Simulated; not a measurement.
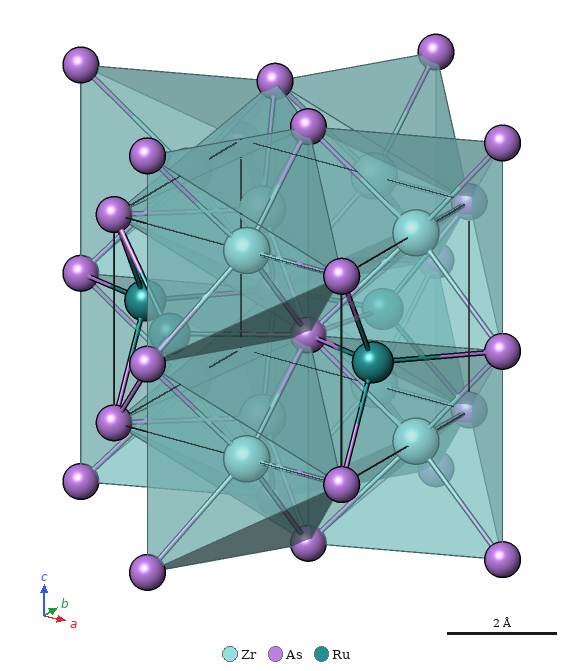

Polyhedral representation of a periodic structure, projected slightly off an axis. Atoms at the boundary of the conventional unit cell (the box) are drawn once for each face, edge or corner they touch. Some atoms of the next cells are drawn as well.

ZrAsRu, space group P-62m (No. 189), a = 6.624 Å, b = 6.624 Å, c = 3.934 Å, α = 90.00°, β = 90.00°, γ = 120.00°. Starting structure: a structure listed in the Materials Project. Earlier steps of the study may have refined or changed the cell and positions. It was run through an electronic-structure code as a DFT input.

This one geometry was computed with an electronic-structure code (DFT, plane waves, PAW) at four levels of theory: PBE with spin-orbit coupling, r2SCAN, PBE and PBEsol.

**Which level gives the highest pressure at this volume, and what does that say about its equilibrium volume?**

Highest: PBE with spin-orbit coupling (0.0 GPa) and PBE (0.0 GPa), which points to the largest equilibrium volume. Lowest, with the smallest volume: PBEsol (-6.4 GPa). Levels within 0.5 GPa of each other can't be told apart.

**How does the band gap change with the level of theory?**

All levels give a metal.

**Collect the results in a table.**

| level | cutoff (eV) | k-mesh of the run's cell | gap (eV) | pressure (GPa) |
| --- | --- | --- | --- | --- |
| PBE with spin-orbit coupling | 420 | 6×6×10 | metal | 0.0 |
| r2SCAN | 500 | 6×6×10 | metal | -2.4 |
| PBE | 420 | 6×6×10 | metal | 0.0 |
| PBEsol | 420 | 6×6×10 | metal | -6.4 |

Gaps are taken on the k-mesh or band path of each run.

Wall time of the runs with 9 atoms in the input: PBEsol single point, 2.8 min; PBE single point, 2.8 min; r2SCAN single point, 4.2 min; PBE single point with spin-orbit coupling, 8.9 min. They ran on 2 threads of Arm Neoverse V2. Launch command: `dft run input.yaml --threads 2 --pin off --max-ram 5120MiB --backend cpu --events-out ev --progress --plain --runs-dir out`. Each time covers all that its run computed. The hosts were shared, and the program was a development build.
